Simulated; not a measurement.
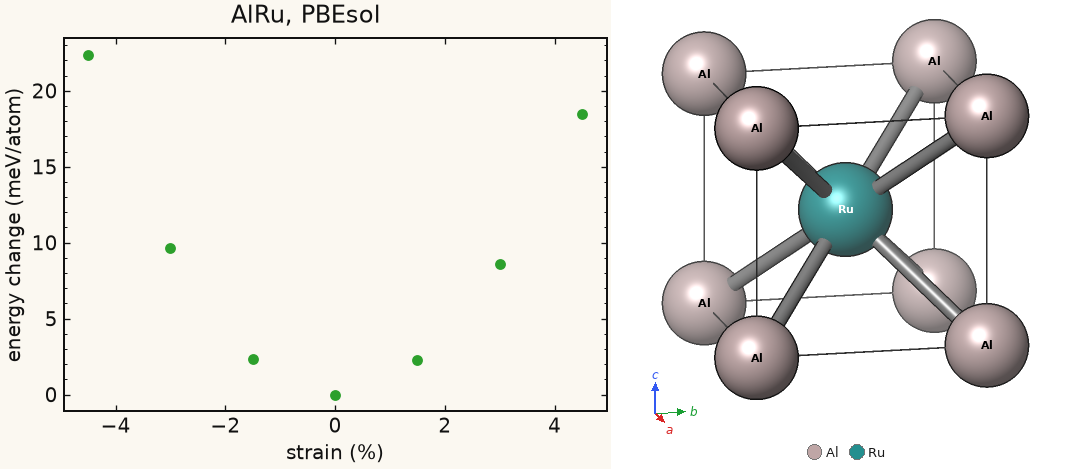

Plotted: energy change against strain for AlRu, space group Pm-3m (No. 221). The cell is drawn beside the plot.

Structure:
```
CELL_PARAMETERS angstrom
2.97631 0.00000 0.00000
0.00000 2.97631 0.00000
0.00000 0.00000 2.97631
ATOMIC_POSITIONS crystal
Al 0.00000 0.00000 0.00000
Ru 0.50000 0.50000 0.50000
```

Method: energy, stress and cell of a relaxed crystal along a series of strains, atoms and what the cell freedom names relaxed within the symmetry; stress is positive in compression; plane waves with PAW datasets, Γ-centred k mesh; energies extrapolated to zero smearing. Level: PBEsol, no spin polarisation.

wave cutoff 420 eV; k mesh 18×18×18; occupations Gaussian; smearing width 0.1 eV; strain kind uniaxial along a; cell freedom lengths b and c free, angles held.

From this curve and the settings, what does the calculation give for the stress xx, volume change and c/a at the same points?

The stress xx falls from 12.40 GPa at strain −4.5 % to −9.57 GPa at 4.5 %, and changes sign near 0.0 %. The volume change rises from −1.62 % at strain −4.5 % to 1.66 % at 4.5 %. The c/a falls from 1.0628 at strain −4.5 % to 0.9438 at 4.5 %.

| strain (%) | stress xx (GPa) | volume change (%) | c/a |
| --- | --- | --- | --- |
| −4.5 | 12.40 | −1.62 | 1.0628 |
| −3.0 | 7.84 | −1.10 | 1.0410 |
| −1.5 | 3.77 | −0.57 | 1.0200 |
| 0.0 | −0.07 | 0.00 | 1.0000 |
| 1.5 | −3.53 | 0.53 | 0.9805 |
| 3.0 | −6.68 | 1.09 | 0.9618 |
| 4.5 | −9.57 | 1.66 | 0.9438 |

Wall times with 2 atoms in the input: PBEsol single point, 3.8 s on one thread of Arm Neoverse V1; PBEsol cell relaxation (6 runs), 38 to 53 s each on one thread of Intel Xeon Platinum 8375C (Ice Lake). Launch command: `dft run input.yaml --threads 1 --pin off --max-ram 2560MiB --backend cpu --events-out ev --progress --plain --runs-dir out`. Each time covers all that its run computed. The hosts were shared, and the program was a development build.
